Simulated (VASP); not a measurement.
BN: geometry relaxation (part 5 of 5)

BN (P6₃/mmc, 4 atoms in the cell); Kohn-Sham DFT of a periodic cell, PBE with D3(BJ), VASP PAW PBE potentials, recommended, no spin polarisation (VASP 6.6.1); cutoff 520 eV, 15×15×6 k-mesh, Gaussian smearing of 0.02 eV. The structure derives from an entry of the Crystallography Open Database. The run did not end well.

Geometry of the input (Å; fractional positions):
```
2.4982  0.0000  0.0000
-1.2491  2.1635  0.0000
0.0000  0.0000  6.6357
B  0.3333  0.6667  0.2500
B  0.6667  0.3333  0.7500
N  0.3333  0.6667  0.7500
N  0.6667  0.3333  0.2500
```

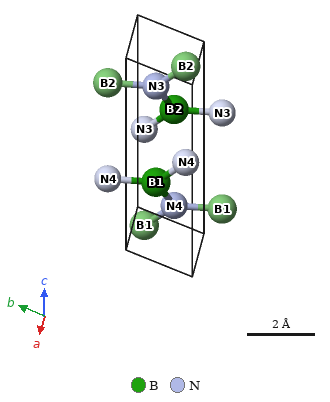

Fig. 1: The geometry at step 40 of the log (ball-and-stick view of the cell of the calculation, seen at an oblique angle; neighbours outside the cell are drawn fainter; atoms are numbered from 1 in the order of the input).

### Parts of OUTCAR, continued
```
  FORCE on cell =-STRESS in cart. coord.  units (eV):
  Direction    XX          YY          ZZ          XY          YZ          ZX
  --------------------------------------------------------------------------------------
  -------------------------------------------------------------------------------------
  Total       0.15885     0.15885    -0.02737    -0.00000    -0.00000     0.00000
  in kB       7.08868     7.08868    -1.22130    -0.00000    -0.00000     0.00000
  external pressure =        4.32 kB  Pullay stress =        0.00 kB

 VOLUME and BASIS-vectors are now :
 -----------------------------------------------------------------------------
  energy-cutoff  :      520.00
  volume of cell :       35.90
      direct lattice vectors                 reciprocal lattice vectors
     2.505188328  0.000000000 -0.000000000     0.399171587  0.230461824  0.000000000
    -1.252594164  2.169556728  0.000000000    -0.000000000  0.460923647 -0.000000000
    -0.000000000  0.000000000  6.605808507     0.000000000 -0.000000000  0.151381924

 POSITION                                       TOTAL-FORCE (eV/Angst)
 -----------------------------------------------------------------------------------
     -0.00000      1.44637      1.65145        -0.000000      0.000000      0.000000
      1.25259      0.72319      4.95436         0.000000     -0.000000      0.000000
     -0.00000      1.44637      4.95436         0.000000      0.000000      0.000000
      1.25259      0.72319      1.65145        -0.000000     -0.000000     -0.000000
 -----------------------------------------------------------------------------------
    total drift:                               -0.000002      0.000001      0.000000

  FREE ENERGIE OF THE ION-ELECTRON SYSTEM (eV)
  ---------------------------------------------------
  free  energy   TOTEN  =       -35.7175367055 eV

  energy  without entropy=      -35.7175367055  energy(sigma->0) =      -35.71753671

--------------------------------------- Ionic step       79  -------------------------------------------

 number of electron      15.9999997 magnetization

------------------------ aborting loop EDIFF was not reached (unconverged)  ----------------------------

 Edisp (eV)   -0.56695

 E8    (eV) :    -0.1661

  FORCE on cell =-STRESS in cart. coord.  units (eV):
  Direction    XX          YY          ZZ          XY          YZ          ZX
  --------------------------------------------------------------------------------------
  -------------------------------------------------------------------------------------
  Total       0.00059     0.00059    -0.02317     0.00000    -0.00000     0.00000
  in kB       0.02638     0.02638    -1.03283     0.00000    -0.00000     0.00000
  external pressure =       -0.33 kB  Pullay stress =        0.00 kB

 VOLUME and BASIS-vectors are now :
 -----------------------------------------------------------------------------
  energy-cutoff  :      520.00
  volume of cell :       35.95
      direct lattice vectors                 reciprocal lattice vectors
     2.506884023  0.000000000 -0.000000000     0.398901581  0.230305936  0.000000000
    -1.253442012  2.171025244  0.000000000    -0.000000000  0.460611871 -0.000000000
    -0.000000000  0.000000000  6.605038150     0.000000000 -0.000000000  0.151399580

 POSITION                                       TOTAL-FORCE (eV/Angst)
 -----------------------------------------------------------------------------------
     -0.00000      1.44735      1.65126         0.000000     -0.000000      0.000000
      1.25344      0.72368      4.95378         0.000000     -0.000000      0.000000
     -0.00000      1.44735      4.95378         0.000000     -0.000000      0.000000
      1.25344      0.72368      1.65126        -0.000000      0.000000     -0.000000
 -----------------------------------------------------------------------------------
    total drift:                               -0.000002      0.000001      0.000000

  FREE ENERGIE OF THE ION-ELECTRON SYSTEM (eV)
  ---------------------------------------------------
  free  energy   TOTEN  =       -35.7176421843 eV

  energy  without entropy=      -35.7176421843  energy(sigma->0) =      -35.71764218

--------------------------------------- Ionic step       80  -------------------------------------------

 number of electron      15.9999997 magnetization

 Free energy of the ion-electron system (eV)
  ---------------------------------------------------
  ext. energy  EPLUGINS =         0.00000000
  ---------------------------------------------------
  free energy    TOTEN  =       -35.15069991 eV

  energy without entropy =      -35.15069991  energy(sigma->0) =      -35.15069991

 E-fermi :   2.5016     XC(G=0): -10.0980     alpha+bet :-11.0087

 val. band max:        2.3343699821   @ k =   0.3333   0.2667   0.0000
 cond. band min:       6.6092536915   @ k =   0.4667   0.0667   0.0000
 fundamental gap:      4.2748837095
 Fermi energy:         2.5015924029

 k-point     1 :       0.0000    0.0000    0.0000
  band No.  band energies     occupation
      1     -15.4823      2.00000
      2     -15.1753      2.00000
      3      -3.9186      2.00000
      4      -1.7351      2.00000
      5       0.9666      2.00000
      6       0.9666      2.00000
      7       1.0061      2.00000
      8       1.0061      2.00000
      9       7.5961      0.00000
     10      12.6685      0.00000
     11      13.8183      0.00000
     12      13.9480      0.00000

 k-point     2 :       0.0667    0.0000    0.0000
  band No.  band energies     occupation
      1     -15.3953      2.00000
      2     -15.0914      2.00000
      3      -3.7993      2.00000
      4      -1.6282      2.00000
      5       0.6038      2.00000
      6       0.6398      2.00000
      7       0.7967      2.00000
      8       0.8392      2.00000
      9       7.7579      0.00000
     10      12.6059      0.00000
     11      13.7204      0.00000
     12      13.8810      0.00000

 k-point     3 :       0.1333   -0.0000    0.0000
  band No.  band energies     occupation
      1     -15.1371      2.00000
      2     -14.8424      2.00000
      3      -3.4440      2.00000
      4      -1.3117      2.00000
      5      -0.3675      2.00000
      6      -0.3302      2.00000
      7       0.3542      2.00000
      8       0.4031      2.00000
      9       8.1956      0.00000
     10      12.3690      0.00000
     11      13.4279      0.00000
     12      13.8188      0.00000

 k-point     4 :       0.2000   -0.0000    0.0000
  band No.  band energies     occupation
      1     -14.7176      2.00000
      2     -14.4388      2.00000
      3      -2.8620      2.00000
      4      -1.7017      2.00000
      5      -1.6509      2.00000
      6      -0.7995      2.00000
      7      -0.2195      2.00000
      8      -0.1639      2.00000
      9       8.8366      0.00000
     10      11.8252      0.00000
     11      12.7009      0.00000
     12      13.0863      0.00000

 k-point     5 :       0.2667   -0.0000    0.0000
  band No.  band energies     occupation
      1     -14.1575      2.00000
      2     -13.9025      2.00000
      3      -3.1694      2.00000
      4      -3.0997      2.00000
      5      -2.0729      2.00000
      6      -0.7948      2.00000
      7      -0.7338      2.00000
      8      -0.1217      2.00000
      9       9.6313      0.00000
     10      10.7586      0.00000
     11      11.2570      0.00000
     12      12.7663      0.00000

 [... the levels of 18 k-points are left out ...]

 k-point    24 :       0.4000    0.2000    0.0000
  band No.  band energies     occupation
      1     -11.9489      2.00000
      2     -11.8904      2.00000
      3      -6.1441      2.00000
      4      -6.0546      2.00000
      5      -3.6330      2.00000
      6      -3.5531      2.00000
      7       1.4610      2.00000
      8       2.2289      2.00000
      9       6.8808      0.00000
     10       7.6858      0.00000
     11      14.0350      0.00000
     12      14.3279      0.00000

 [... further k-points ...]

------------------------ aborting loop because EDIFF is reached ----------------------------------------

 Edisp (eV)   -0.56694

 E8    (eV) :    -0.1661

  FORCE on cell =-STRESS in cart. coord.  units (eV):
  Direction    XX          YY          ZZ          XY          YZ          ZX
  --------------------------------------------------------------------------------------
  -------------------------------------------------------------------------------------
  Total      -0.00674    -0.00674    -0.02175     0.00000     0.00000     0.00000
  in kB      -0.30039    -0.30039    -0.96946     0.00000     0.00000     0.00000
  external pressure =       -0.52 kB  Pullay stress =        0.00 kB

 VOLUME and BASIS-vectors are now :
 -----------------------------------------------------------------------------
  energy-cutoff  :      520.00
  volume of cell :       35.95
      direct lattice vectors                 reciprocal lattice vectors
     2.506911690  0.000000000 -0.000000000     0.398897179  0.230303394  0.000000000
    -1.253455845  2.171049204  0.000000000    -0.000000000  0.460606788 -0.000000000
    -0.000000000  0.000000000  6.605025581     0.000000000 -0.000000000  0.151399868

 POSITION                                       TOTAL-FORCE (eV/Angst)
 -----------------------------------------------------------------------------------
     -0.00000      1.44737      1.65126         0.000000     -0.000000      0.000000
      1.25346      0.72368      4.95377         0.000000      0.000000      0.000000
     -0.00000      1.44737      4.95377        -0.000000     -0.000000      0.000000
      1.25346      0.72368      1.65126         0.000000      0.000000     -0.000000
 -----------------------------------------------------------------------------------
    total drift:                               -0.000002      0.000001      0.000000

  FREE ENERGIE OF THE ION-ELECTRON SYSTEM (eV)
  ---------------------------------------------------
  free  energy   TOTEN  =       -35.7176416965 eV

  energy  without entropy=      -35.7176416965  energy(sigma->0) =      -35.71764170
```

### CONTCAR
```
BN
   1.00000000000000
     2.5069116899150869    0.0000000000000000   -0.0000000000000000
    -1.2534558449575435    2.1710492037291353    0.0000000000000000
    -0.0000000000000000    0.0000000000000000    6.6050255809741367
  B               N
     2     2
Direct
     0.3333333300000021    0.6666666699999979    0.2500000000000000
     0.6666666699999979    0.3333333300000021    0.7500000000000000
     0.3333333300000021    0.6666666699999979    0.7500000000000000
     0.6666666699999979    0.3333333300000021    0.2500000000000000

  0.00000000E+00  0.00000000E+00  0.00000000E+00
  0.00000000E+00  0.00000000E+00  0.00000000E+00
  0.00000000E+00  0.00000000E+00  0.00000000E+00
  0.00000000E+00  0.00000000E+00  0.00000000E+00
```

### Trajectory as extended XYZ (Å, eV, eV/Å), 19 of the 80 frames kept, from step=0 to step=79
```
4
Lattice="2.4982 0.0000 0.0000 -1.2491 2.1635 0.0000 0.0000 0.0000 6.6357" Properties=species:S:1:pos:R:3:forces:R:3 step=0 energy=-39.32004
B     0.0000    1.4424    1.6589    0.0000   0.0000   0.0000
B     1.2491    0.7212    4.9768    0.0000   0.0000   0.0000
N     0.0000    1.4424    4.9768    0.0000   0.0000   0.0000
N     1.2491    0.7212    1.6589    0.0000   0.0000   0.0000
4
Lattice="2.6721 0.0000 0.0000 -1.3360 2.3141 -0.0000 0.0000 -0.0000 7.8993" Properties=species:S:1:pos:R:3:forces:R:3 step=4 energy=-34.70996
B     0.0000    1.5427    1.9748    0.0000   0.0000   0.0000
B     1.3360    0.7714    5.9244    0.0000   0.0000   0.0000
N     0.0000    1.5427    5.9244    0.0000   0.0000   0.0000
N     1.3360    0.7714    1.9748    0.0000   0.0000   0.0000
4
Lattice="2.5040 0.0000 0.0000 -1.2520 2.1685 -0.0000 0.0000 -0.0000 6.6773" Properties=species:S:1:pos:R:3:forces:R:3 step=9 energy=-35.71669
B     0.0000    1.4457    1.6693    0.0000   0.0000   0.0000
B     1.2520    0.7228    5.0079    0.0000   0.0000   0.0000
N     0.0000    1.4457    5.0079    0.0000   0.0000   0.0000
N     1.2520    0.7228    1.6693    0.0000   0.0000   0.0000
4
Lattice="2.5050 0.0000 0.0000 -1.2525 2.1694 -0.0000 0.0000 -0.0000 6.6847" Properties=species:S:1:pos:R:3:forces:R:3 step=13 energy=-35.71677
B     0.0000    1.4463    1.6712    0.0000   0.0000   0.0000
B     1.2525    0.7231    5.0135    0.0000   0.0000   0.0000
N     0.0000    1.4463    5.0135    0.0000   0.0000   0.0000
N     1.2525    0.7231    1.6712    0.0000   0.0000   0.0000
4
Lattice="2.5072 -0.0000 0.0000 -1.2536 2.1713 0.0000 -0.0000 -0.0000 6.6841" Properties=species:S:1:pos:R:3:forces:R:3 step=18 energy=-35.71691
B     0.0000    1.4475    1.6710    0.0000   0.0000   0.0000
B     1.2536    0.7238    5.0131    0.0000   0.0000   0.0000
N     0.0000    1.4475    5.0131    0.0000   0.0000   0.0000
N     1.2536    0.7238    1.6710    0.0000   0.0000   0.0000
4
Lattice="2.5057 -0.0000 0.0000 -1.2529 2.1700 0.0000 -0.0000 0.0000 6.5277" Properties=species:S:1:pos:R:3:forces:R:3 step=22 energy=-35.71739
B     0.0000    1.4467    1.6319    0.0000   0.0000   0.0000
B     1.2529    0.7233    4.8958    0.0000   0.0000   0.0000
N     0.0000    1.4467    4.8958    0.0000   0.0000   0.0000
N     1.2529    0.7233    1.6319    0.0000   0.0000   0.0000
4
Lattice="2.5040 -0.0000 0.0000 -1.2520 2.1686 0.0000 -0.0000 0.0000 6.3506" Properties=species:S:1:pos:R:3:forces:R:3 step=26 energy=-35.71236
B     0.0000    1.4457    1.5876    0.0000   0.0000   0.0000
B     1.2520    0.7229    4.7629    0.0000   0.0000   0.0000
N     0.0000    1.4457    4.7629    0.0000   0.0000   0.0000
N     1.2520    0.7229    1.5876    0.0000   0.0000   0.0000
4
Lattice="2.5083 -0.0000 0.0000 -1.2541 2.1722 0.0000 -0.0000 0.0000 6.3883" Properties=species:S:1:pos:R:3:forces:R:3 step=31 energy=-35.71406
B     0.0000    1.4482    1.5971    0.0000   0.0000   0.0000
B     1.2541    0.7241    4.7912    0.0000   0.0000   0.0000
N     0.0000    1.4482    4.7912    0.0000   0.0000   0.0000
N     1.2541    0.7241    1.5971    0.0000   0.0000   0.0000
4
Lattice="2.5028 -0.0000 -0.0000 -1.2514 2.1675 0.0000 -0.0000 0.0000 6.4539" Properties=species:S:1:pos:R:3:forces:R:3 step=35 energy=-35.71557
B     0.0000    1.4450    1.6135    0.0000   0.0000   0.0000
B     1.2514    0.7225    4.8404    0.0000   0.0000   0.0000
N     0.0000    1.4450    4.8404    0.0000   0.0000   0.0000
N     1.2514    0.7225    1.6135    0.0000   0.0000   0.0000
4
Lattice="2.5134 -0.0000 -0.0000 -1.2567 2.1767 0.0000 -0.0000 0.0000 6.7104" Properties=species:S:1:pos:R:3:forces:R:3 step=40 energy=-35.71498
B     0.0000    1.4511    1.6776    0.0000   0.0000   0.0000
B     1.2567    0.7256    5.0328    0.0000   0.0000   0.0000
N     0.0000    1.4511    5.0328    0.0000   0.0000   0.0000
N     1.2567    0.7256    1.6776    0.0000   0.0000   0.0000
4
Lattice="2.5599 0.0000 -0.0000 -1.2799 2.2169 0.0000 -0.0000 -0.0000 7.9131" Properties=species:S:1:pos:R:3:forces:R:3 step=44 energy=-35.50287
B     0.0000    1.4780    1.9783    0.0000   0.0000   0.0000
B     1.2799    0.7390    5.9348    0.0000   0.0000   0.0000
N     0.0000    1.4780    5.9348    0.0000   0.0000   0.0000
N     1.2799    0.7390    1.9783    0.0000   0.0000   0.0000
4
Lattice="2.5043 0.0000 -0.0000 -1.2521 2.1688 0.0000 -0.0000 -0.0000 7.5341" Properties=species:S:1:pos:R:3:forces:R:3 step=48 energy=-35.65971
B     0.0000    1.4458    1.8835    0.0000   0.0000   0.0000
B     1.2521    0.7229    5.6506    0.0000   0.0000   0.0000
N     0.0000    1.4458    5.6506    0.0000   0.0000   0.0000
N     1.2521    0.7229    1.8835    0.0000   0.0000   0.0000
4
Lattice="2.5149 0.0000 -0.0000 -1.2575 2.1780 0.0000 -0.0000 -0.0000 7.2291" Properties=species:S:1:pos:R:3:forces:R:3 step=53 energy=-35.68797
B     0.0000    1.4520    1.8073    0.0000   0.0000   0.0000
B     1.2574    0.7260    5.4218    0.0000   0.0000   0.0000
N     0.0000    1.4520    5.4218    0.0000   0.0000   0.0000
N     1.2574    0.7260    1.8073    0.0000   0.0000   0.0000
4
Lattice="2.5289 0.0000 -0.0000 -1.2645 2.1901 0.0000 -0.0000 -0.0000 6.7892" Properties=species:S:1:pos:R:3:forces:R:3 step=57 energy=-35.69693
B     0.0000    1.4601    1.6973    0.0000   0.0000   0.0000
B     1.2645    0.7300    5.0919    0.0000   0.0000   0.0000
N     0.0000    1.4601    5.0919    0.0000   0.0000   0.0000
N     1.2645    0.7300    1.6973    0.0000   0.0000   0.0000
4
Lattice="2.5231 0.0000 -0.0000 -1.2616 2.1851 0.0000 -0.0000 -0.0000 6.8119" Properties=species:S:1:pos:R:3:forces:R:3 step=61 energy=-35.70392
B     0.0000    1.4567    1.7030    0.0000   0.0000   0.0000
B     1.2616    0.7284    5.1089    0.0000   0.0000   0.0000
N     0.0000    1.4567    5.1089    0.0000   0.0000   0.0000
N     1.2616    0.7284    1.7030    0.0000   0.0000   0.0000
4
Lattice="2.5046 0.0000 -0.0000 -1.2523 2.1691 0.0000 -0.0000 0.0000 6.4457" Properties=species:S:1:pos:R:3:forces:R:3 step=66 energy=-35.71609
B     0.0000    1.4460    1.6114    0.0000   0.0000   0.0000
B     1.2523    0.7230    4.8343    0.0000   0.0000   0.0000
N     0.0000    1.4460    4.8343    0.0000   0.0000   0.0000
N     1.2523    0.7230    1.6114    0.0000   0.0000   0.0000
4
Lattice="2.5088 0.0000 -0.0000 -1.2544 2.1727 0.0000 -0.0000 0.0000 6.5280" Properties=species:S:1:pos:R:3:forces:R:3 step=70 energy=-35.71724
B     0.0000    1.4484    1.6320    0.0000   0.0000   0.0000
B     1.2544    0.7242    4.8960    0.0000   0.0000   0.0000
N     0.0000    1.4484    4.8960    0.0000   0.0000   0.0000
N     1.2544    0.7242    1.6320    0.0000   0.0000   0.0000
4
Lattice="2.5032 0.0000 -0.0000 -1.2516 2.1678 0.0000 -0.0000 0.0000 6.6495" Properties=species:S:1:pos:R:3:forces:R:3 step=75 energy=-35.71684
B     0.0000    1.4452    1.6624    0.0000   0.0000   0.0000
B     1.2516    0.7226    4.9871    0.0000   0.0000   0.0000
N     0.0000    1.4452    4.9871    0.0000   0.0000   0.0000
N     1.2516    0.7226    1.6624    0.0000   0.0000   0.0000
4
Lattice="2.5069 0.0000 -0.0000 -1.2535 2.1710 0.0000 -0.0000 0.0000 6.6050" Properties=species:S:1:pos:R:3:forces:R:3 step=79 energy=-35.71764
B     0.0000    1.4474    1.6513    0.0000   0.0000   0.0000
B     1.2535    0.7237    4.9538    0.0000   0.0000   0.0000
N     0.0000    1.4474    4.9538    0.0000   0.0000   0.0000
N     1.2535    0.7237    1.6513    0.0000   0.0000   0.0000
```

### Outcome

| quantity | value |
| --- | --- |
| outcome | not converged |
| space group (tolerance 0.01 Å) | P6₃/mmc (194) |
| electrons treated | 16 |
| free energy | −35.7176 eV |
| dispersion energy | −0.5669 eV |
| gap on the k-point mesh | 4.27 eV |
| pressure | −0.05 GPa |
| final volume | 35.95 Å³ |
| largest force (length of the vector) at the end | under 0.001 eV/Å |
| final cell | a = 2.507 Å, b = 2.507 Å, c = 6.605 Å, α = 90.00°, β = 90.00°, γ = 120.00° |
| hardware | 1 thread of Intel Xeon (Emerald Rapids), 360 GiB of memory available, shared host |
| wall time | 11 min |
| peak memory | 0.21 GiB |

### Diagnosis

The run did not converge. Its last values aren't those of a finished run.
